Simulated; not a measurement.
Cell and atoms:

```
Cs Cl
1.0
     4.56678    0.00000    0.00000
     0.00000    4.56678    0.00000
     0.00000    0.00000    7.02000
Cs Cl
2 2
Direct
  0.00000 0.00000 0.00000
  0.50000 0.50000 0.50000
  0.50000 0.50000 0.00000
  0.00000 0.00000 0.50000
```

> Say what kind of structure these coordinates give.

The material is CsCl. Space group I4/mmm (No. 139), lattice body-centred tetragonal. The cell holds 4 atoms (2 Cs, 2 Cl), Z = 2. About every Cs there are six Cl in a distorted octahedral arrangement at 3.23 to 3.51 Å. Cl is linked to six Cs in a distorted octahedral arrangement at 3.23 to 3.51 Å. The bonds build a three-dimensional framework.

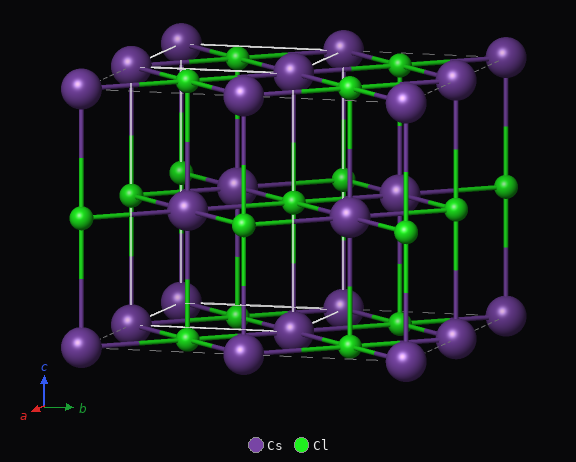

The image is a ball-and-stick drawing of a crystal, viewed slightly off an axis. Shown are 2×2×1 repeats of the conventional unit cell, one of them outlined in solid lines.

Starting structure: a structure as deposited in the Crystallography Open Database. The cell was then strained or its atoms displaced on purpose. An electronic-structure calculation with the program was run on it.

Time and hardware: the PBEsol single point behind this (2 atoms in its input) took 1.2 s (wall time) on one thread (processor not recorded). The program was a development build.
